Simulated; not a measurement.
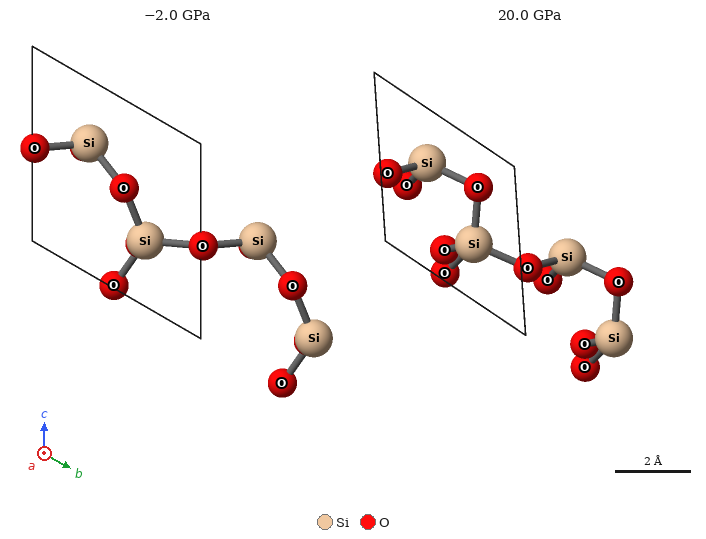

A crystal of SiO$_{2}$ (set up in Ama2), relaxed (cell and atoms) at several target pressures. The picture shows the first and the last member. A ball-and-stick model of the cell of the calculation, repeated 1 × 2 × 1 with one cell outlined, seen along the a axis.

Computed with an electronic-structure code: DFT LDA, scalar-relativistic, plane waves, PAW. Set-up: plane-wave cutoff 420 eV; k-point mesh 4 × 6 × 6; occupations gaussian; smearing width 0.02 eV; no spin polarisation; cell and atoms relaxed; force threshold 0.008 eV/Å.

```csv
pressure (GPa),volume (Å³/atom),a (Å),b (Å),band gap (eV)
−2.0,16.643,8.516,5.207,5.35
0.0,14.938,8.253,5.034,5.63
2.0,13.780,8.088,4.903,5.86
5.0,?,?,?,?
10.0,11.455,7.755,4.631,6.20
20.0,10.183,7.566,4.520,6.12
```

Fill in the missing row.

Answer. Murnaghan's form V = V₀(1 + B′P/B₀)^(−1/B′), with V₀ = 14.938 Å³ from the row at zero pressure, fits the other rows with B₀ = 22.3 GPa and B′ = 3.85 (largest miss 0.057 Å³). At 5.0 GPa it gives 14.938 × (1 + 3.85 × 5.0/22.3)^(−1/3.85) = 12.708 Å³ per atom. The calculation gives 12.598 Å³/atom (a = 7.923 Å, b = 4.762 Å). The estimate is 0.110 Å³/atom too high. For the gap a parabola through the rows 0.0, 2.0, 10.0 gives 6.10 eV, and the calculation 6.07 eV (semilocal gaps, lower than measured ones as a rule). From the first member to the last: Si–Si 3.184 → 2.694 Å, Si–Si 3.189 → 2.724 Å, Si–Si 3.194 → 2.771 Å.

The whole series:

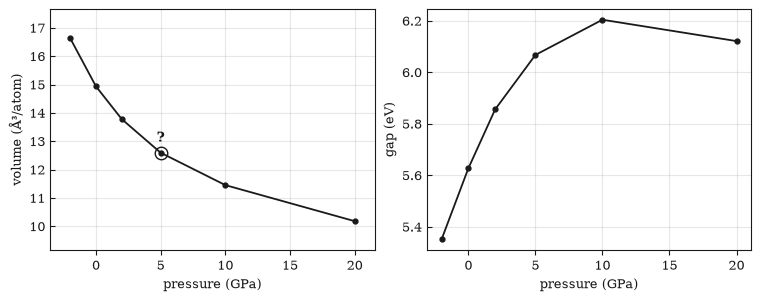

Cost: 6 of the runs behind this (inputs of 12 atoms) took 3.7 to 8.4 min of wall time each (median 3.8 min), on 2 threads of Intel Xeon at 2.5 GHz (Skylake/Cascade Lake). Of these: LDA cell relaxation, 3.8 min. Launch command: `dft run input.yaml --threads 2 --pin off --max-ram 5120MiB --backend cpu --events-out ev --progress --plain --runs-dir out`. The hosts were shared, and the program was a development build.
